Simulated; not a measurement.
## Run report: NbN, geometry relaxation (part 2 of 2)

The same run, continued: NbN (Fm-3m, 2 atoms in the cell); DFT LDA, scalar-relativistic, plane waves, PAW, no spin polarisation; cutoff 420 eV, 16×16×16 k-mesh, Gaussian smearing of 0.1 eV. The structure derives from an entry of the Crystallography Open Database.

Geometry of the input (Å; fractional positions):
```
0.0000  2.1945  2.1945
2.1945  0.0000  2.1945
2.1945  2.1945  0.0000
Nb 0.5000  0.5000  0.5000
N  0.0000  0.0000  0.0000
```

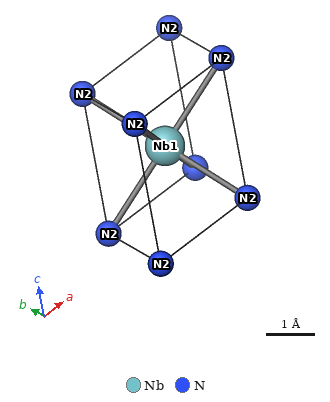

**Figure 1.** The geometry at step 3 of the log (ball-and-stick view of the cell of the calculation, seen slightly off an axis; atoms are numbered from 1 in the order of the input).

What the program printed, continued
```
SCF iter   1: F=—  HF=-4818.914008 eV  |F-HF|=—  |Δ(HF+E_count)|=         —  Δρ=1.37e-4  dr2=6.74e-7  ethr=5.37e-8  ⟨swp⟩=3.0  Hψ=17933  notcnv=0
SCF iter   2: F=—  HF=-4818.914009 eV  |F-HF|=—  |Δ(HF+E_count)|=   1.02e-6  Δρ=6.31e-5  dr2=1.05e-7  ethr=3.74e-9  ⟨swp⟩=2.1  Hψ=3121  notcnv=0
SCF iter   3: F=—  HF=-4818.914009 eV  |F-HF|=—  |Δ(HF+E_count)|=   4.45e-8  Δρ=6.46e-6  dr2=1.47e-9  ethr=5.86e-10  ⟨swp⟩=2.1  Hψ=3031  notcnv=0
SCF iter   4: F=—  HF=-4818.914009 eV  |F-HF|=—  |Δ(HF+E_count)|=  8.58e-10  Δρ=5.95e-7  dr2=3.45e-11  ethr=8.19e-12  ⟨swp⟩=2.3  Hψ=3573  notcnv=0
iter 5 did not close the SCF: its close was put off for the readings that it lacked (scf_convergence_deferred on its scf_iter line)
SCF iter   5: F=-4818.914009 eV  HF=-4818.914009 eV  |F-HF|=9.09e-13  |Δ(HF+E_count)|=  1.18e-11  Δρ=7.09e-8  dr2=2.94e-13  ethr=1.00e-12  ⟨swp⟩=1.0  Hψ=2465  notcnv=0
SCF iter   6: F=-4818.914009 eV  HF=-4818.914009 eV  |F-HF|=9.09e-13  |Δ(HF+E_count)|=  9.09e-13  Δρ=8.90e-9  dr2=9.64e-15  ethr=1.00e-12  ⟨swp⟩=3.0  Hψ=7624  notcnv=0
SCF 5 converged in 6 iterations: F = -4818.914009 eV  dr2 = 9.64e-15
relax step   5: F+E_penalty+E_count = -4818.91400889 eV  Δ(F+E_penalty+E_count) = +1.438e-3 eV  max|allowed force component| = 7.133e-30 eV/Å  Δτ_max = 0.0000 Å  P = -0.112 GPa  Ω = 20.667 Å³  stress off target by 1.12e-1 GPa  SCF on the basis re-selected at this cell (its energy is not comparable with the rows above)  (6 SCF iters)
basis re-selected at this cell: Δ(F+E_penalty+E_count) = +1.438e-3 eV, ΔP = -0.111 GPa vs the last step (what re-selecting the basis moved, of the pressure what is left beyond the Pulay correction that the steps carried, after the strain that the cell walked since its last selection, with what the two solves' SCF thresholds leave and, on support functions, any second-order correction that the steps lacked; it is no measure of the basis error at this ecutwfc). This SCF's stress stands 1.12e-1 GPa from its target on what of the cell is left free (relax.cell.stress_tol is 5.00e-2 GPa) and its largest allowed force component is 7.13e-30 eV/Å (relax.f_tol is 5.00e-3 eV/Å): not within both, so this SCF does not close the relaxation
Crystal: 2 atoms, lattice volume = 20.660 Å³
iter 1 solved again at ethr=7.11e-9 eV; its pass at ethr=3.10e-3 eV (dr2=1.28e-6 eV) is discarded
SCF iter   1: F=—  HF=-4818.914034 eV  |F-HF|=—  |Δ(HF+E_count)|=         —  Δρ=7.62e-5  dr2=1.24e-6  ethr=7.11e-9  ⟨swp⟩=1.0  Hψ=11877  notcnv=0
preconditioner: auto → none  [metal: Δε(μ)=0.026 eV  Ē_g=15.250 eV  σ=0.100 eV  W_gap=0.14  n_scr=8 (ndim 8)  ℏωp=25.8 eV  f_vac=0.000  D(μ)=1.21/eV (n_scr^D=14)]
SCF iter   2: F=—  HF=-4818.914034 eV  |F-HF|=—  |Δ(HF+E_count)|=   2.41e-7  Δρ=3.11e-5  dr2=2.37e-7  ethr=6.87e-9  ⟨swp⟩=1.0  Hψ=2465  notcnv=0
iter 3 did not close the SCF: its close was put off for the readings that it lacked (scf_convergence_deferred on its scf_iter line)
SCF iter   3: F=-4818.914034 eV  HF=-4818.914034 eV  |F-HF|=1.18e-9  |Δ(HF+E_count)|=   5.33e-8  Δρ=3.74e-6  dr2=2.03e-9  ethr=1.32e-9  ⟨swp⟩=1.1  Hψ=2519  notcnv=0
iter 4 did not close the SCF: its close was put off for the readings that it lacked (scf_convergence_deferred on its scf_iter line)
SCF iter   4: F=-4818.914034 eV  HF=-4818.914034 eV  |F-HF|=2.00e-11  |Δ(HF+E_count)|=  2.56e-10  Δρ=5.68e-7  dr2=4.04e-11  ethr=1.13e-11  ⟨swp⟩=2.2  Hψ=3007  notcnv=0
iter 5 did not close the SCF: its close was put off for the readings that it lacked (scf_convergence_deferred on its scf_iter line)
SCF iter   5: F=-4818.914034 eV  HF=-4818.914034 eV  |F-HF|=1.82e-12  |Δ(HF+E_count)|=  5.46e-12  Δρ=5.22e-8  dr2=1.10e-13  ethr=1.00e-12  ⟨swp⟩=1.0  Hψ=2465  notcnv=0
SCF iter   6: F=-4818.914034 eV  HF=-4818.914034 eV  |F-HF|=9.09e-13  |Δ(HF+E_count)|=  9.09e-13  Δρ=1.27e-8  dr2=2.32e-14  ethr=1.00e-12  ⟨swp⟩=1.0  Hψ=5510  notcnv=0
SCF 6 converged in 6 iterations: F = -4818.914034 eV  dr2 = 2.32e-14
relax step   6: F+E_penalty+E_count = -4818.91403374 eV  Δ(F+E_penalty+E_count) = -2.485e-5 eV  max|allowed force component| = 4.602e-29 eV/Å  Δτ_max = 0.0000 Å  P = -0.000 GPa  Ω = 20.660 Å³  energy of the carried Pulay correction = +2.256e-5 eV  (6 SCF iters, dr2 threshold 3.14e-8 eV, accepted)
iter 1 solved again at ethr=6.74e-8 eV; its pass at ethr=3.10e-3 eV (dr2=1.21e-5 eV) is discarded
SCF iter   1: F=—  HF=-4818.914013 eV  |F-HF|=—  |Δ(HF+E_count)|=         —  Δρ=2.16e-6  dr2=2.89e-10  ethr=6.74e-8  ⟨swp⟩=3.0  Hψ=17838  notcnv=0
eigensolver tolerance schedule: the retry pair's looser diagonalisation over-reported the residual by 41983.13 of it (diagonalisation noise at 10.47 of the residual, at the tolerance the schedule requests for it); recorded, not acted on — ethr = c·dr2/N_el stays at c = 1.0e-1
preconditioner: auto → none  [metal: Δε(μ)=0.025 eV  Ē_g=15.250 eV  σ=0.100 eV  W_gap=0.14  n_scr=8 (ndim 8)  ℏωp=25.8 eV  f_vac=0.000  D(μ)=1.21/eV (n_scr^D=14)]
SCF iter   2: F=—  HF=-4818.914014 eV  |F-HF|=—  |Δ(HF+E_count)|=   6.84e-7  Δρ=8.85e-7  dr2=2.58e-11  ethr=1.61e-12  ⟨swp⟩=3.2  Hψ=4891  notcnv=0
iter 3 did not close the SCF: its close was put off for the readings that it lacked (scf_convergence_deferred on its scf_iter line)
SCF iter   3: F=-4818.914014 eV  HF=-4818.914014 eV  |F-HF|=4.55e-12  |Δ(HF+E_count)|=  8.19e-12  Δρ=3.96e-7  dr2=5.07e-12  ethr=1.00e-12  ⟨swp⟩=1.0  Hψ=2465  notcnv=0
iter 4 did not close the SCF: its close was put off for the readings that it lacked (scf_convergence_deferred on its scf_iter line)
SCF iter   4: F=-4818.914014 eV  HF=-4818.914014 eV  |F-HF|=0.00e0  |Δ(HF+E_count)|=  2.73e-12  Δρ=2.68e-8  dr2=7.48e-14  ethr=1.00e-12  ⟨swp⟩=1.0  Hψ=2465  notcnv=0
iter 5 did not close the SCF: its close was put off for the readings that it lacked (scf_convergence_deferred on its scf_iter line)
SCF iter   5: F=-4818.914014 eV  HF=-4818.914014 eV  |F-HF|=1.82e-12  |Δ(HF+E_count)|=  9.09e-13  Δρ=3.47e-9  dr2=1.92e-15  ethr=1.00e-12  ⟨swp⟩=1.0  Hψ=2465  notcnv=0
iter 6 did not close the SCF: its close was put off for the readings that it lacked (scf_convergence_deferred on its scf_iter line)
SCF iter   6: F=-4818.914014 eV  HF=-4818.914014 eV  |F-HF|=9.09e-13  |Δ(HF+E_count)|=  9.09e-13  Δρ=1.38e-9  dr2=2.51e-16  ethr=1.00e-12  ⟨swp⟩=1.0  Hψ=2465  notcnv=0
SCF iter   7: F=-4818.914014 eV  HF=-4818.914014 eV  |F-HF|=1.82e-12  |Δ(HF+E_count)|=  9.09e-13  Δρ=3.09e-10  dr2=1.73e-17  ethr=1.00e-12  ⟨swp⟩=1.9  Hψ=5932  notcnv=0
SCF 7 converged in 7 iterations: F = -4818.914014 eV  dr2 = 1.73e-17
relax step   7: F+E_penalty+E_count = -4818.91401356 eV  Δ(F+E_penalty+E_count) = +2.018e-5 eV  max|allowed force component| = 5.693e-29 eV/Å  Δτ_max = 0.0000 Å  P = -0.001 GPa  Ω = 20.660 Å³  stress off target by 1.29e-3 GPa  SCF on the basis re-selected at this cell (its energy is not comparable with the rows above)  (7 SCF iters)
basis re-selected at this cell: Δ(F+E_penalty+E_count) = +2.018e-5 eV, ΔP = -0.001 GPa vs the last step (what re-selecting the basis moved, of the pressure what is left beyond the Pulay correction that the steps carried, after the strain that the cell walked since its last selection, with what the two solves' SCF thresholds leave and, on support functions, any second-order correction that the steps lacked; it is no measure of the basis error at this ecutwfc). This SCF's stress stands 1.29e-3 GPa from its target on what of the cell is left free (relax.cell.stress_tol is 5.00e-2 GPa) and its largest allowed force component is 5.69e-29 eV/Å (relax.f_tol is 5.00e-3 eV/Å): within both
SCF converged after 7 iterations
Free energy (F): -4818.914014 eV
Harris-Foulkes:  -4818.914014 eV  (|F-HF|=1.82e-12)
Internal energy: -4818.907977 eV  (E = F + TS)
E sigma→0 (E₀):  -4818.910995 eV
Entropy (-TS):   -0.006036 eV (-3.018 meV/atom)
Fermi energy:    20.893576 eV
--- Per-component energies (eV) ---
  E_band       = -4.385817
  E_kinetic    = 530.724354
  E_local      = -710.162084  (includes V_loc(G=0)·N_el)
  E_nonlocal   = 169.764956
  E_hartree    = 213.631351
  E_xc         = -236.169991
  E_vxc        = -291.624438  (∫ρ·V_xc dr)
  E_paw        = -3082.811716  (= ΣΔE_a)
  E_vpaw       = -130.351414  (= ΣTr[D̂ρ^β])
  E_aug_tail   = 0.000105  (compensation charges beyond the density's cutoff)
  E_ewald      = -1704.390692
  E_core_change = 0.505738  (= ΣΔE_core)
  E_smearing   = -0.006036  (= −TS)
  E_closure    = 0.000000  (closes the sum)
  Σ components = -4818.914014   (vs F -4818.914014, Δ=0.00e0)
--- Forces (eV/Å), atoms counted from 1 ---
  atom   1  Nb     0.00000000    -0.00000000     0.00000000
  atom   2  N     -0.00000000     0.00000000    -0.00000000
  max |Σ_I F_I| component: 1.13e-28 eV/Å
--- Stress (GPa, compression-positive) ---
       -0.001288      -0.000000      -0.000000
       -0.000000      -0.001288       0.000000
       -0.000000       0.000000      -0.001288
  P = ⅓ Tr σ = -0.0013 GPa (-0.013 kbar)
--- Band table (eV; the first three rows and the last of 145) ---
  k-point 0: bands = ["-35.3222", "-11.0118", "-11.0118", "-11.0118", "3.3064", "17.4811", "17.4811", "17.4811", "18.7939", "18.7939", "18.7939", "20.7135", "20.7135", "24.4436", "30.2442", "44.1066", "44.1066"]
  k-point 1: bands = ["-35.3164", "-11.0609", "-11.0157", "-11.0157", "3.3990", "16.9938", "17.0973", "17.0973", "18.9498", "18.9498", "19.0688", "21.1385", "21.1385", "24.6716", "30.5139", "43.1132", "43.5771"]
  k-point 2: bands = ["-35.2997", "-11.1984", "-11.0267", "-11.0267", "3.6643", "16.0444", "16.3505", "16.3505", "19.2898", "19.2898", "19.4805", "22.1240", "22.1240", "25.2686", "31.2550", "41.3888", "42.1997"]
  k-point 144: bands = ["-35.1155", "-11.6907", "-11.6907", "-11.4353", "4.7080", "14.0332", "14.7923", "14.7923", "20.7748", "20.7748", "23.8517", "24.5937", "25.6222", "32.8630", "32.9882", "32.9882", "37.2761"]
--- Relaxed structure (5 steps of the walk, 5 accepted, 2 SCFs on fresh bases) ---
  F+E_penalty+E_count = -4818.91401356 eV   max|allowed force component| = 5.693e-29 eV/Å   (the final SCF, on the basis selected at the relaxed cell)
  cell:  # Å, volume = 20.6603 Å³
    - [2.8534083384215305e-33, 2.1778875534037945, 2.1778875534037945]
    - [2.1778875534037945, 1.4903963196219602e-33, 2.1778875534037945]
    - [2.1778875534037945, 2.1778875534037945, 2.3311327050497323e-33]
  atoms:
    - { symbol: Nb, position: [0.49999999999999994, 0.49999999999999994, 0.49999999999999994] }
    - { symbol: N, position: [-6.399288757246431e-36, -5.485104649108591e-36, 1.8283682163585447e-35] }
```

Trajectory as extended XYZ (Å, eV, eV/Å), 7 frames, from step=1 to step=7
```
2
Lattice="0.0000 2.1945 2.1945 2.1945 0.0000 2.1945 2.1945 2.1945 0.0000" Properties=species:S:1:pos:R:3:forces:R:3 step=1 energy=-4818.90246 pressure_GPa=-7.60
Nb    2.1945    2.1945    2.1945    0.0000   0.0000   0.0000
N     0.0000    0.0000    0.0000    0.0000   0.0000   0.0000
2
Lattice="0.0000 2.1722 2.1722 2.1722 0.0000 2.1722 2.1722 2.1722 0.0000" Properties=species:S:1:pos:R:3:forces:R:3 step=2 energy=-4818.91449 pressure_GPa=2.96
Nb    2.1722    2.1722    2.1722    0.0000   0.0000   0.0000
N     0.0000    0.0000    0.0000    0.0000   0.0000   0.0000
2
Lattice="0.0000 2.1783 2.1783 2.1783 0.0000 2.1783 2.1783 2.1783 0.0000" Properties=species:S:1:pos:R:3:forces:R:3 step=3 energy=-4818.91542 pressure_GPa=-0.11
Nb    2.1783    2.1783    2.1783    0.0000   0.0000   0.0000
N     0.0000    0.0000    0.0000    0.0000   0.0000   0.0000
2
Lattice="0.0000 2.1781 2.1781 2.1781 0.0000 2.1781 2.1781 2.1781 0.0000" Properties=species:S:1:pos:R:3:forces:R:3 step=4 energy=-4818.91545 pressure_GPa=-0.00
Nb    2.1781    2.1781    2.1781    0.0000   0.0000   0.0000
N     0.0000    0.0000    0.0000    0.0000   0.0000   0.0000
2
Lattice="0.0000 2.1781 2.1781 2.1781 0.0000 2.1781 2.1781 2.1781 0.0000" Properties=species:S:1:pos:R:3:forces:R:3 step=5 energy=-4818.91401 pressure_GPa=-0.11
Nb    2.1781    2.1781    2.1781    0.0000   0.0000   0.0000
N     0.0000    0.0000    0.0000    0.0000   0.0000   0.0000
2
Lattice="0.0000 2.1779 2.1779 2.1779 0.0000 2.1779 2.1779 2.1779 0.0000" Properties=species:S:1:pos:R:3:forces:R:3 step=6 energy=-4818.91403 pressure_GPa=-0.00
Nb    2.1779    2.1779    2.1779    0.0000   0.0000   0.0000
N     0.0000    0.0000    0.0000    0.0000   0.0000   0.0000
2
Lattice="0.0000 2.1779 2.1779 2.1779 0.0000 2.1779 2.1779 2.1779 0.0000" Properties=species:S:1:pos:R:3:forces:R:3 step=7 energy=-4818.91401 pressure_GPa=-0.00
Nb    2.1779    2.1779    2.1779    0.0000   0.0000   0.0000
N     0.0000    0.0000    0.0000    0.0000   0.0000   0.0000
```

Key numbers

| quantity | value |
| --- | --- |
| outcome | converged |
| space group (tolerance 0.01 Å) | Fm-3m (225) |
| electrons treated | 18 |
| free energy | −4818.9140 eV |
| Fermi energy | 20.894 eV |
| gap on the k-point mesh | none (metallic) |
| pressure | 0.00 GPa |
| final volume | 20.66 Å³ |
| largest force (length of the vector) at the end | under 0.001 eV/Å |
| final cell | a = 3.080 Å, b = 3.080 Å, c = 3.080 Å, α = 60.00°, β = 60.00°, γ = 60.00° |
| hardware | 1 thread of Intel Xeon @ 2.50GHz (Skylake/Cascade Lake), 64 GiB of memory available, shared host |
| wall time | 29 s |
| peak memory | 0.44 GiB |
